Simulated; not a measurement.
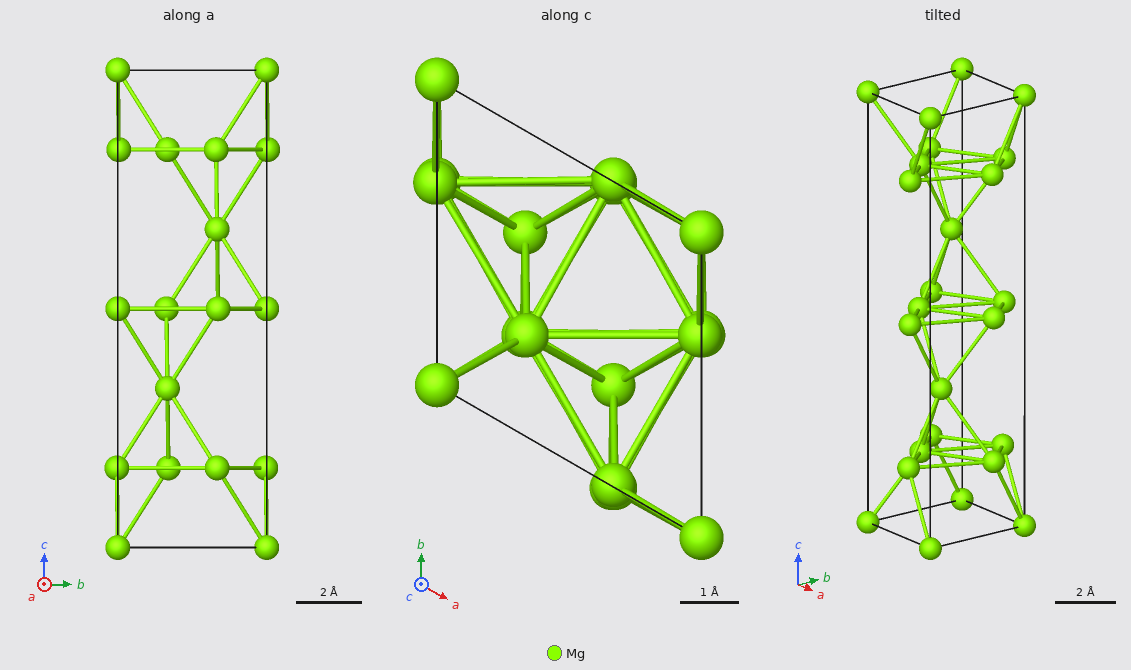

This ball-and-stick model is shown along the a axis, along the c axis and slightly off an axis. The conventional unit cell is drawn as a box.

Lattice: a = 5.32 Å, b = 5.32 Å, c = 14.78 Å, α = 90.00°, β = 90.00°, γ = 120.00°.

Pairs joined by sticks: Mg–Mg up to 3.38 Å (cut-off distances).

**How many atoms are there in one cell?**

12 (magnesium), counting shared atoms by their share.

**Which Bravais lattice does it have?**

Rhombohedral (trigonal R) lattice; the crystal system is trigonal.

**Which space group does it belong to?**

R32 (No. 155), with Mg on 9e and Mg on 3a.

**How do the bonded atoms link up through the crystal?**

The bonds build a three-dimensional framework.

Provenance: a structure based on an entry of the Materials Project. The geometry comes from a coarse first relaxation with DFT PBE, scalar-relativistic, plane waves, PAW.

The PBE cell relaxation behind this (4 atoms in its input) took 17 s (wall time) on 2 threads of Arm Neoverse V1, with a peak memory of 0.41 GiB. The host was shared with other jobs. The program was a development build.
